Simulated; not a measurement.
Ge (slab)

Input

```
crystal:
  lattice:
    - [4.0581567082, 0.0, 0.0]
    - [-2.0290783541, 7.5591937725, 0.0]
    - [0.0, 0.0, 25.7625245041]
  atoms:
    - { symbol: Ge, position: [0.5606352881, 0.1212705763, 0.2911205382] }
    - { symbol: Ge, position: [0.0474428709, 0.0948857418, 0.3465471932] }
    - { symbol: Ge, position: [0.3154558974, 0.6309117948, 0.3666767636] }
    - { symbol: Ge, position: [0.9007004207, 0.8014008414, 0.3917683906] }
    - { symbol: Ge, position: [0.1687134472, 0.3374268944, 0.4118979611] }
    - { symbol: Ge, position: [0.6555210299, 0.3110420599, 0.467324616] }
    - { symbol: Ge, position: [0.9235340564, 0.8470681129, 0.4874541865] }
    - { symbol: Ge, position: [0.5087785797, 0.0175571594, 0.5125458135] }
    - { symbol: Ge, position: [0.7767916062, 0.5535832124, 0.532675384] }
    - { symbol: Ge, position: [0.263599189, 0.5271983779, 0.5881020389] }
    - { symbol: Ge, position: [0.5316122155, 0.0632244309, 0.6082316094] }
    - { symbol: Ge, position: [0.1168567388, 0.2337134775, 0.6333232364] }
    - { symbol: Ge, position: [0.3848697653, 0.7697395305, 0.6534528068] }
    - { symbol: Ge, position: [0.871677348, 0.743354696, 0.7088794618] }
basis:
  ecutwfc: 420
kpoints:
  mp_grid: { grid: [9, 5, 1] }
hamiltonian:
  xc: pbe
scf:
  occupations: { method: gaussian, width: 0.1 }
output:
  forces: true
  eigenvalues: true
  write_density: true
  write_potential: true
  elf: true
  volumetric_format: npy
relax:
  adjacent_minimum: "off"
  f_tol: 0.02
  max_steps: 60
efield:
  axis: 3
  dipole_correction: true
  ramp_width: 0.04
```

Command:

```sh
dft run input.yaml --threads 1 --pin off --max-ram 2560MiB --backend cpu --events-out ev --progress --plain --runs-dir out
```

The fields are those of the run's last geometry, not of the input's.

All numbers below come from DFT PBE, scalar-relativistic, plane waves, PAW.

Q: Predict the valence pseudo-density and electron localisation function between the atoms.

A: Ge–Ge (2.45 Å): ρ at the midpoint is about 0.48 e/Å³; the ELF peaks at about 0.75 between the atoms.
Ge–Ge (2.52 Å): ρ at the midpoint is about 0.44 e/Å³; the ELF peaks at about 0.70 between the atoms.

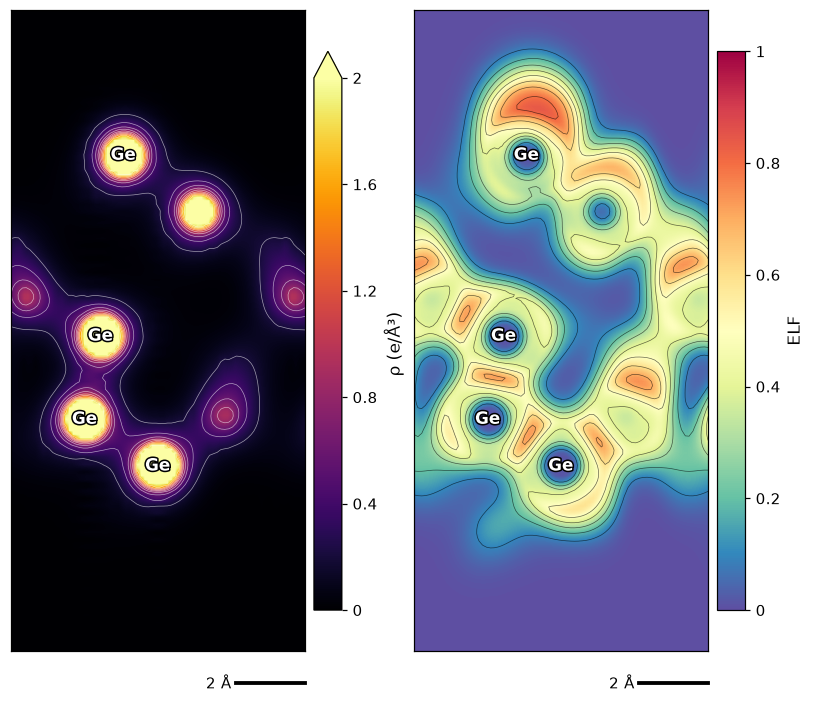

Computed valence pseudo-density and electron localisation function on the (11̄0) plane of the calculation cell, a cut from vacuum to vacuum, in this order. Atoms just off the plane (Ge, 0.4 Å away) can leave unmarked features too.

In a PAW calculation such maps are meaningful between the atoms, not at the nuclei.

The PBE relaxation behind this (14 atoms in its input) took 66 min of wall time on one thread of Intel Xeon Platinum 8488C (Sapphire Rapids), with a peak memory of 1.9 GiB. The host was shared, and the program was a development build.
